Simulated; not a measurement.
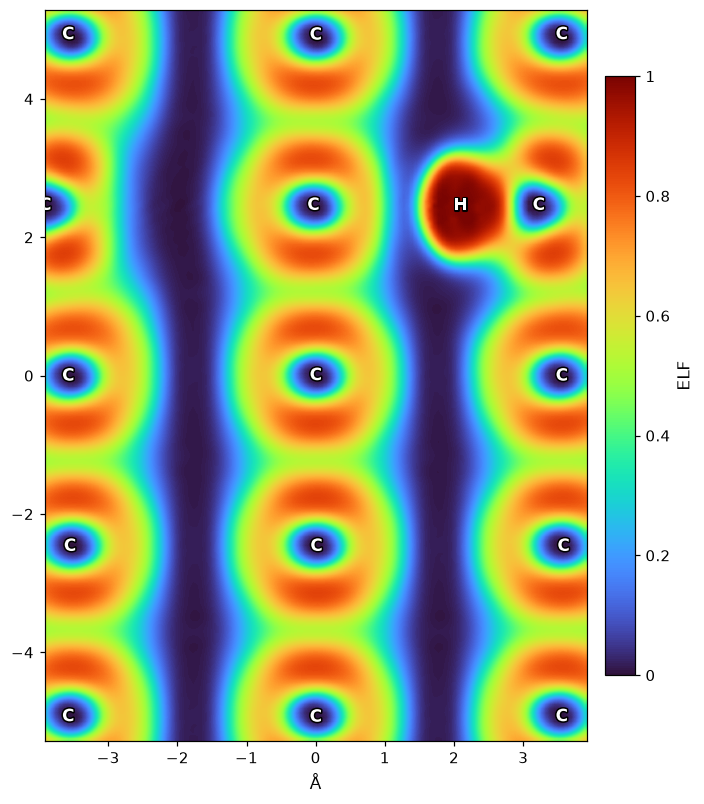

*HC$_{32}$ (cell with a defect). Electron localisation function on the (011̄) plane of the calculation cell.*

Computed without spin polarisation.

These are results of an electronic-structure code, DFT PBE+D3(BJ), scalar-relativistic, plane waves, PAW, not measurements.

Core electrons are frozen (PAW), and the valence fields are smoothed inside the atomic spheres.

```
CELL_PARAMETERS angstrom
0.00000 0.00000 7.13485
-4.92948 4.26905 3.56743
-4.92948 -4.26905 3.56743
ATOMIC_POSITIONS crystal
C 0.37325 0.54777 0.70997
C 0.87241 0.54606 0.71017
C 0.24920 0.92235 0.58507
C 0.74583 0.92432 0.58385
C 0.12568 0.29714 0.45977
C 0.62507 0.29895 0.45796
C 0.99390 0.67214 0.33601
C 0.49664 0.67385 0.33500
C 0.37167 0.04674 0.21084
C 0.87410 0.04693 0.20914
C 0.24515 0.42089 0.08476
C 0.74864 0.42190 0.08306
C 0.11887 0.79688 0.96003
C 0.57546 0.79761 0.95928
C 0.99974 0.17183 0.83456
C 0.49708 0.17306 0.83258
C 0.50041 0.34012 0.66680
C 0.00162 0.33809 0.66798
C 0.37466 0.71464 0.54370
C 0.86960 0.71405 0.54252
C 0.25075 0.08892 0.41881
C 0.75043 0.09011 0.41679
C 0.12153 0.46325 0.29366
C 0.62169 0.46469 0.29222
C 0.48835 0.84032 0.17266
C 0.99345 0.83914 0.16857
C 0.36923 0.21439 0.04286
C 0.87614 0.21320 0.04227
C 0.24425 0.58834 0.91777
C 0.74452 0.58424 0.91659
C 0.12143 0.96359 0.79332
C 0.61593 0.96838 0.78853
H 0.41720 0.79687 0.95985
```

**Describe what can be read from this map.**

The plane passes through C and H nuclei. Atoms just off the plane (C, 0.7 Å away) can leave unmarked features too. C–H (1.13 Å): the ELF climbs to about 1 towards the hydrogen, as it does in any bond to H (a covalent bond by its length).

**Does the calculation give a band gap?**

It has no gap at the Fermi level in this calculation.

A run of the PBE+D3(BJ) relaxation behind this (33 atoms in its input) took 6.8 min on 4 threads of Intel Xeon Platinum 8488C (Sapphire Rapids), with a peak memory of 1.5 GiB. The command was `dft run input.yaml --threads 4 --pin off --max-ram 8192MiB --backend cpu --events-out ev --progress --plain --runs-dir out`. The host was shared, so the time is rough. The program was a development build.
